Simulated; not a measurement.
# InHg: one change and its effect

System: InHg (R-3m, 2 atoms in the cell).
Method of run 1: DFT, PBE, PAW with the program's default frozen-core files, scalar-relativistic, no spin polarisation.

The structure derives from an entry of the Crystallography Open Database. Text and figures count atoms from 1; the logs count them from 0 in places.

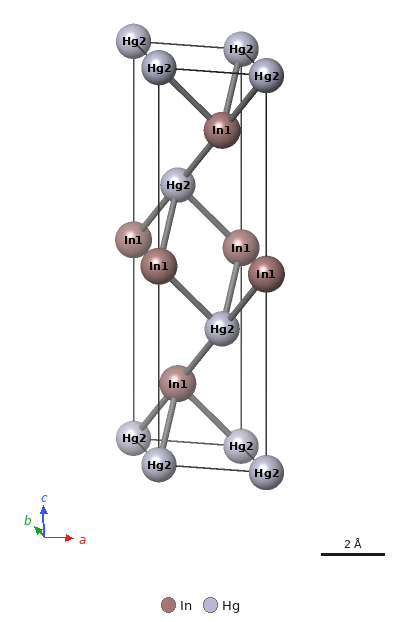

Fig. 1: The structure as given in the input (ball-and-stick view of the cell 3 times as large as that of the calculation, set on its symmetry axes, seen slightly off an axis; atoms are numbered from 1 in the order of the input). Near neighbours in the crystal (not all of them lie inside the picture): In has 6 Hg at 3.01 Å; Hg has 6 In at 3.01 Å.

**Input, run 1**
```yaml
crystal:
  lattice:
    - [1.796, 1.0369210835, 4.3573333333]
    - [-1.796, 1.0369210835, 4.3573333333]
    - [0.0, -2.0738421669, 4.3573333333]
  atoms:
    - { symbol: In, position: [0.5, 0.5, 0.5] }
    - { symbol: Hg, position: [0.0, 0.0, 0.0] }
kpoints:
  mp_grid: { grid: [14, 14, 14] }
scf:
  occupations: { method: fermi_dirac, width: 0.05 }
hamiltonian:
  xc: pbe
  pseudopotentials: { kind: paw }
output:
  forces: true
  stress: true
  write_density: true
  write_potential: true
  elf: true
  volumetric_format: npy
relax:
  f_tol: 0.005
  max_steps: 50
  cell: {}
```

Command:
```bash
dft run input.yaml --threads 2 --pin off --max-ram 5120MiB --backend cpu --events-out ev --progress --plain --runs-dir out
```

Hardware: 2 threads of Arm Neoverse V2, 24 GiB of memory available, shared host.

**Output, shortened to warnings, some set-up lines, iterations and results (run 1)**
```
Basis set: ecut = 420 eV, 921 PW (Γ), exchange–correlation on 72×72×72 points (8 copies of the dense FFT grid, shifted against one another)
Symmetry: 12 space group operations
k-points: 288 of 2744
Initial density: superposition of atomic densities (neutral atoms: chi_scale 0, normalization atom), corrected by the library's trained network
[...]
SCF iter   1: F=—  HF=-19411.251375 eV  |F-HF|=—  |Δ(HF+E_count)|=         —  Δρ=9.37e-4  dr2=4.30e-4  ethr=1.77e-3  ⟨swp⟩=6.0  Hψ=26674  notcnv=0
SCF iter   2: F=—  HF=-19411.251995 eV  |F-HF|=—  |Δ(HF+E_count)|=   6.21e-4  Δρ=6.26e-4  dr2=1.89e-4  ethr=1.30e-6  ⟨swp⟩=2.7  Hψ=12651  notcnv=0
SCF iter   3: F=—  HF=-19411.252024 eV  |F-HF|=—  |Δ(HF+E_count)|=   2.82e-5  Δρ=1.55e-4  dr2=1.90e-5  ethr=5.73e-7  ⟨swp⟩=2.3  Hψ=9324  notcnv=0
SCF iter   4: F=—  HF=-19411.252024 eV  |F-HF|=—  |Δ(HF+E_count)|=   5.51e-8  Δρ=6.78e-5  dr2=2.27e-6  ethr=5.76e-8  ⟨swp⟩=2.5  Hψ=7994  notcnv=0
SCF iter   5: F=—  HF=-19411.252024 eV  |F-HF|=—  |Δ(HF+E_count)|=   6.48e-7  Δρ=2.10e-5  dr2=1.73e-7  ethr=6.87e-9  ⟨swp⟩=2.1  Hψ=10351  notcnv=0
[... 30 lines ...]
SCF iter   5: F=—  HF=-19411.320869 eV  |F-HF|=—  |Δ(HF+E_count)|=   1.54e-8  Δρ=3.65e-7  dr2=1.02e-10  ethr=2.30e-12  ⟨swp⟩=2.0  Hψ=9561  notcnv=0
SCF iter   6: F=—  HF=-19411.320869 eV  |F-HF|=—  |Δ(HF+E_count)|=  3.64e-12  Δρ=1.52e-7  dr2=2.48e-11  ethr=1.00e-12  ⟨swp⟩=5.9  Hψ=25572  notcnv=0
SCF iter   7: F=-19411.320869 eV  HF=-19411.320869 eV  |F-HF|=3.64e-12  |Δ(HF+E_count)|=  3.64e-12  Δρ=4.82e-8  dr2=2.54e-12  ethr=1.00e-12  ⟨swp⟩=5.1  Hψ=23390  notcnv=0
SCF 5 converged in 7 iterations: F = -19411.320869 eV  dr2 = 2.54e-12
relax step   5: F+E_penalty+E_count = -19411.32086890 eV  Δ(F+E_penalty+E_count) = -1.349e-3 eV  max|allowed force component| = 5.049e-29 eV/Å  Δτ_max = 0.0000 Å  P = -0.000 …
basis re-selected at this cell: Δ(F+E_penalty+E_count) = -1.349e-3 eV, ΔP = -0.019 GPa vs the last step (what re-selecting the basis moved, of the pressure what is left beyond the Pulay correction that the steps carried, after the strain that the cell walked since its last selection, with what the …
SCF converged after 7 iterations
Free energy (F): -19411.320869 eV
Harris-Foulkes:  -19411.320869 eV  (|F-HF|=3.64e-12)
Internal energy: -19411.313821 eV  (E = F + TS)
E sigma→0 (E₀):  -19411.317345 eV
Entropy (-TS):   -0.007048 eV (-3.524 meV/atom)
Fermi energy:    11.089163 eV
--- Per-component energies (eV) ---
  E_band       = -479.090323
  E_kinetic    = 844.759476
  E_local      = -4018.087701  (includes V_loc(G=0)·N_el)
  E_nonlocal   = 437.687916
  E_hartree    = 1679.855430
  E_xc         = -436.450847
  E_vxc        = -362.252228  (∫ρ·V_xc dr)
  E_paw        = -14096.524668  (= ΣΔE_a)
  E_vpaw       = -740.909581  (= ΣTr[D̂ρ^β])
  E_aug_tail   = 0.000951  (compensation charges beyond the density's cutoff)
  E_ewald      = -3822.554378
  E_smearing   = -0.007048  (= −TS)
  E_closure    = 0.000000  (closes the sum)
  Σ components = -19411.320869   (vs F -19411.320869, Δ=0.00e0)
--- Forces (eV/Å), atoms counted from 1 ---
  atom   1  In     0.00000000     0.00000000     0.00000000
  atom   2  Hg     0.00000000     0.00000000    -0.00000000
  max |Σ_I F_I| component: 3.37e-29 eV/Å
--- Stress (GPa, compression-positive) ---
       -0.000313      -0.000000       0.000000
       -0.000000      -0.000313       0.000000
        0.000000       0.000000       0.000218
  P = ⅓ Tr σ = -0.0001 GPa (-0.001 kbar)
--- Relaxed structure (4 steps of the walk, 4 accepted, 1 SCFs on fresh bases) ---
  F+E_penalty+E_count = -19411.32086890 eV   max|allowed force component| = 5.049e-29 eV/Å   (the final SCF, on the basis selected at the relaxed cell)
  cell:  # Å, volume = 54.5519 Å³
    - [1.8748925547408848, 1.0824697211984102, 4.479881618813258]
    - [-1.8748925547408848, 1.0824697211984102, 4.479881618813258]
    - [-8.326122259362693e-34, -2.1649394423454145, 4.47988161882568]
  atoms:
    - { symbol: In, position: [0.5, 0.5, 0.5] }
    - { symbol: Hg, position: [-4.674331616450663e-34, -4.674331616450663e-34, -4.795253127455636e-34] }
```

Run 2 used a changed input.

**The two runs side by side**

```csv
quantity,run 1,run 2
outcome,converged,converged
free energy per atom (eV),−9705.6604,−9705.6318
"energy per atom, smearing taken to zero (eV)",−9705.6587,−9705.6318
pressure (GPa),0.00,−0.02
volume per atom (Å³),27.28,27.59
largest force (eV/Å),0.000,0.000
SCF iterations,30,34
irreducible k-points,288,288
wall time (shared host),29 s,33 s
```

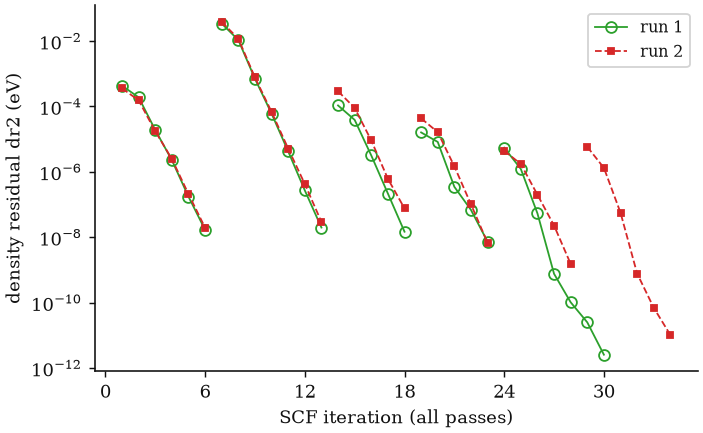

Fig. 2: Convergence of the two runs: density residual dr2 against the SCF iteration. A break in a curve parts two SCF passes. Run 1 takes 30 iterations in all, and run 2 takes 34.

Which change of the input explains these differences?

The change (lines with − go, lines with + come):
```diff
-  occupations: { method: fermi_dirac, width: 0.05 }
+  occupations: { method: tetrahedron_uncorrected }
```

The energy of run 2 (smearing taken to zero) is 26.9 meV per atom higher, which measures how much it depends on this numerical setting. The volume per atom goes from 27.28 to 27.59 Å³. The SCF takes 34 iterations over all geometry steps against 30.

**Output, shortened to warnings, some set-up lines, iterations and results (run 2)**
```
Warning: relax: with tetrahedron occupations the Hellmann–Feynman forces and the energy need not agree along the walk (scf.occupations.method in the input reference, under Limitations); prefer a smearing scheme for the relaxation and re-run the relaxed geometry with tetrahedron occupations for the final energies/DOS
Basis set: ecut = 420 eV, 921 PW (Γ), exchange–correlation on 72×72×72 points (8 copies of the dense FFT grid, shifted against one another)
Symmetry: 12 space group operations
k-points: 288 of 2744
Initial density: superposition of atomic densities (neutral atoms: chi_scale 0, normalization atom), corrected by the library's trained network
[...]
SCF iter   1: F=—  HF=-19411.181917 eV  |F-HF|=—  |Δ(HF+E_count)|=         —  Δρ=8.80e-4  dr2=3.58e-4  ethr=1.77e-3  ⟨swp⟩=6.1  Hψ=27079  notcnv=0
SCF iter   2: F=—  HF=-19411.182547 eV  |F-HF|=—  |Δ(HF+E_count)|=   6.31e-4  Δρ=5.85e-4  dr2=1.53e-4  ethr=1.08e-6  ⟨swp⟩=3.0  Hψ=15685  notcnv=0  defer=113
SCF iter   3: F=—  HF=-19411.182582 eV  |F-HF|=—  |Δ(HF+E_count)|=   3.50e-5  Δρ=1.45e-4  dr2=1.74e-5  ethr=4.63e-7  ⟨swp⟩=2.5  Hψ=9459  notcnv=0  defer=113
SCF iter   4: F=—  HF=-19411.182583 eV  |F-HF|=—  |Δ(HF+E_count)|=   1.07e-6  Δρ=6.45e-5  dr2=2.46e-6  ethr=5.26e-8  ⟨swp⟩=2.7  Hψ=9176  notcnv=0  defer=113
SCF iter   5: F=—  HF=-19411.182584 eV  |F-HF|=—  |Δ(HF+E_count)|=   4.26e-7  Δρ=2.04e-5  dr2=2.08e-7  ethr=7.44e-9  ⟨swp⟩=2.2  Hψ=10826  notcnv=0  defer=113
[... 36 lines ...]
SCF iter   4: F=—  HF=-19411.263519 eV  |F-HF|=—  |Δ(HF+E_count)|=   1.83e-6  Δρ=1.94e-6  dr2=7.72e-10  ethr=1.70e-10  ⟨swp⟩=3.3  Hψ=10992  notcnv=0  defer=3
SCF iter   5: F=—  HF=-19411.263519 eV  |F-HF|=—  |Δ(HF+E_count)|=   1.48e-8  Δρ=3.26e-7  dr2=6.93e-11  ethr=2.34e-12  ⟨swp⟩=2.9  Hψ=11479  notcnv=0  defer=1
SCF iter   6: F=-19411.263519 eV  HF=-19411.263519 eV  |F-HF|=0.00e0  |Δ(HF+E_count)|=  1.82e-11  Δρ=8.65e-8  dr2=1.02e-11  ethr=1.00e-12  ⟨swp⟩=5.8  Hψ=23670  notcnv=0
SCF 6 converged in 6 iterations: F = -19411.263519 eV  dr2 = 1.02e-11
relax step   6: F+E_penalty+E_count = -19411.26351939 eV  Δ(F+E_penalty+E_count) = -1.445e-3 eV  max|allowed force component| = 1.767e-30 eV/Å  Δτ_max = 0.0000 Å  P = -0.018 …
basis re-selected at this cell: Δ(F+E_penalty+E_count) = -1.445e-3 eV, ΔP = -0.020 GPa vs the last step (what re-selecting the basis moved, of the pressure what is left beyond the Pulay correction that the steps carried, after the strain that the cell walked since its last selection, with what the …
SCF converged after 6 iterations
Free energy (F): -19411.263519 eV
Harris-Foulkes:  -19411.263519 eV  (|F-HF|=0.00e0)
Internal energy: -19411.263519 eV  (E = F + TS)
E sigma→0 (E₀):  -19411.263519 eV
Fermi energy:    10.944140 eV
--- Per-component energies (eV) ---
  E_band       = -483.843010
  E_kinetic    = 844.706911
  E_local      = -4041.265055  (includes V_loc(G=0)·N_el)
  E_nonlocal   = 437.704133
  E_hartree    = 1689.025059
  E_xc         = -436.417359
  E_vxc        = -362.183955  (∫ρ·V_xc dr)
  E_paw        = -14096.468965  (= ΣΔE_a)
  E_vpaw       = -740.856007  (= ΣTr[D̂ρ^β])
  E_aug_tail   = 0.000953  (compensation charges beyond the density's cutoff)
  E_ewald      = -3808.549196
  E_smearing   = -0.000000  (= −TS)
  E_closure    = 0.000000  (closes the sum)
  Σ components = -19411.263519   (vs F -19411.263519, Δ=0.00e0)
--- Forces (eV/Å), atoms counted from 1 ---
  atom   1  In    -0.00000000     0.00000000     0.00000000
  atom   2  Hg    -0.00000000     0.00000000     0.00000000
  max |Σ_I F_I| component: 3.57e-30 eV/Å
--- Stress (GPa, compression-positive) ---
       -0.015786      -0.000000       0.000000
       -0.000000      -0.015786      -0.000000
        0.000000      -0.000000      -0.022396
  P = ⅓ Tr σ = -0.0180 GPa (-0.180 kbar)
--- Relaxed structure (5 steps of the walk, 5 accepted, 1 SCFs on fresh bases) ---
  F+E_penalty+E_count = -19411.26351939 eV   max|allowed force component| = 1.767e-30 eV/Å   (the final SCF, on the basis selected at the relaxed cell)
  cell:  # Å, volume = 55.1727 Å³
    - [1.8792912579448016, 1.0850093136773908, 4.509678049517529]
    - [-1.8792912579448016, 1.0850093136773908, 4.509678049517529]
    - [-3.407019931507261e-34, -2.1700186273030337, 4.50967804952998]
  atoms:
    - { symbol: In, position: [0.5, 0.5, 0.4999999999999999] }
    - { symbol: Hg, position: [-1.4542706243490617e-34, -1.448685498999949e-34, -1.7610371295937267e-34] }
```

For both runs: Spin–orbit coupling is left out, which matters for Hg.
